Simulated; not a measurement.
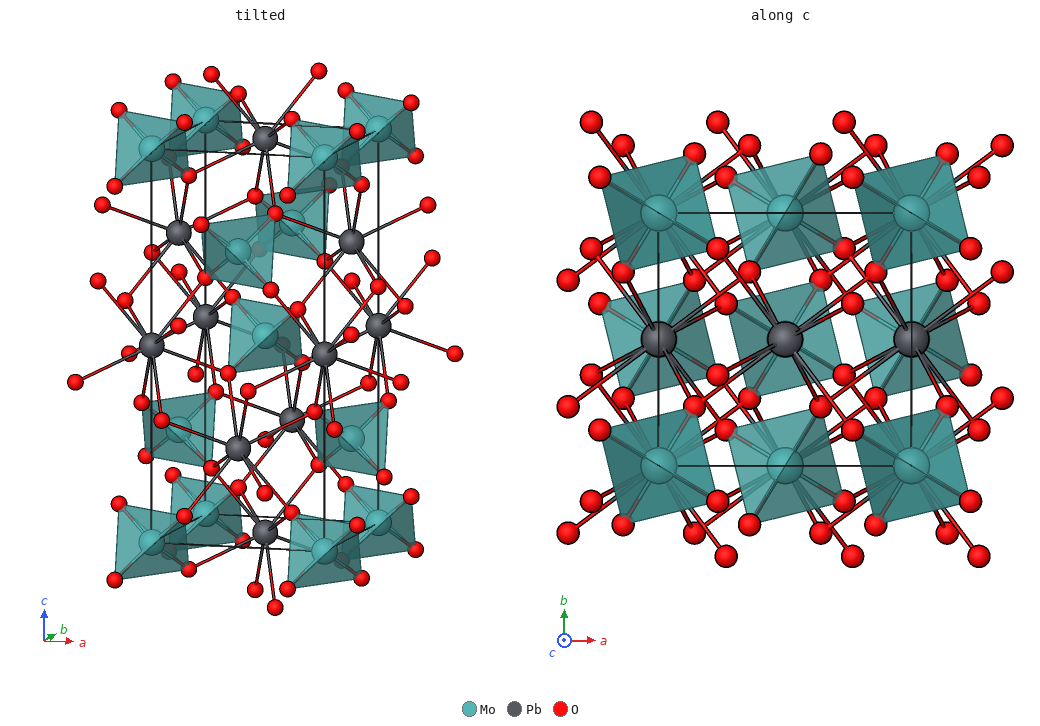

Shown here is a polyhedral view of the crystal, taken slightly off an axis and along the c axis. Atoms at the boundary of the conventional unit cell (the box) are drawn once for each face, edge or corner they touch. A few atoms beyond the faces are included.

MoPbO$_{4}$, space group I4_1/a (No. 88), a = 5.427 Å, b = 5.427 Å, c = 11.968 Å, α = 90.00°, β = 90.00°, γ = 90.00°. The initial geometry was a structure listed in the Materials Project. Earlier steps of the study may have refined or changed the cell and positions. It was the input of a calculation with the program.

This one geometry was computed with an electronic-structure code (DFT, plane waves, PAW) at five levels of theory: HSE06, PBE, r2SCAN, PBE0 and PBE with spin-orbit coupling.

Which level gives the highest pressure at this volume, and what does that say about its equilibrium volume?

Answer. Highest: PBE (5.3 GPa) and PBE with spin-orbit coupling (5.3 GPa), which points to the largest equilibrium volume. Lowest, with the smallest volume: HSE06 (-0.4 GPa) and PBE0 (-0.5 GPa). Levels within 0.5 GPa of each other can't be told apart.

How does the band gap change with the level of theory?

Answer. PBE with spin-orbit coupling: a gap of 2.48 eV, indirect; PBE: a gap of 2.62 eV, indirect; r2SCAN: a gap of 2.88 eV, indirect; HSE06: a gap of 3.62 eV, indirect; PBE0: a gap of 4.33 eV, indirect.

Collect the results in a table.

Answer.
| level | cutoff (eV) | k-mesh of the run's cell | gap (eV) | pressure (GPa) |
| --- | --- | --- | --- | --- |
| HSE06 | 420 | 4×4×4 | 3.62 | -0.4 |
| PBE | 420 | 6×6×6 | 2.62 | 5.3 |
| r2SCAN | 500 | 6×6×6 | 2.88 | 1.3 |
| PBE0 | 420 | 4×4×4 | 4.33 | -0.5 |
| PBE with spin-orbit coupling | 420 | 6×6×6 | 2.48 | 5.3 |

Gaps are taken on the k-mesh, the band path or extra points of each run.

Cost: 5 timed runs behind this (inputs of 12 atoms) took 14 s to 2.7 min of wall time each (median 53 s), on one NVIDIA H100 GPU, with 2 threads of AMD EPYC 7R13 (Zen 3). For example: r2SCAN single point, 14 s; PBE band structure, 53 s; PBE0 single point, 2.4 min; HSE06 single point, 2.7 min. This isn't a like-for-like benchmark. The hosts were shared, and the program was a development build.
